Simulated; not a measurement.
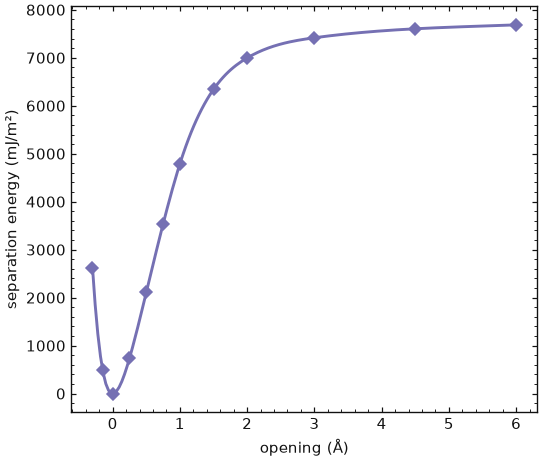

The figure shows the separation energy against opening.

Calculation: rigid opening of a crystal across a plane by lengthening cell vector c along the normal, one cut a cell, unrelaxed, by plane-wave density functional theory with PAW datasets, free energies less that of the undisturbed cell, pressure positive in compression; scalar-relativistic. Level: r2SCAN, no spin polarisation.

Question: For which of these solids was it computed?
A. Al, P6_3/mmc (No. 194), 16.0 Å³/atom
B. Ge, Fd-3m (No. 227), 22.8 Å³/atom
C. TaSi₂, P6_422 (No. 181), 14.4 Å³/atom
D. Al₂O₃, Pnnm (No. 58), 13.3 Å³/atom

Answer: D, Al₂O₃: separation energy from 0.0 mJ/m² to 7685.5 mJ/m². The others give: Ge, separation energy from 0.0 mJ/m² to 2471.2 mJ/m²; Al, separation energy from 0.0 mJ/m² to 1818.9 mJ/m²; TaSi₂, separation energy from 0.0 mJ/m² to 5237.8 mJ/m².

For Al₂O₃, limits of the calculation: gap closes along the scan on a mesh chosen for the insulator; odd k mesh can miss points on the zone edge.

For Ge, limits of the calculation: gap closes along the scan on a mesh chosen for the insulator; narrow smearing for a metal.

Time and hardware: 36 of the runs behind this (r2SCAN single point; inputs of 6 to 18 atoms) took 9.2 s to 2.5 min of wall time each (median 27 s), on 2 threads of various Arm Neoverse and Intel Xeon processors. The hosts were shared, and the program was a development build.
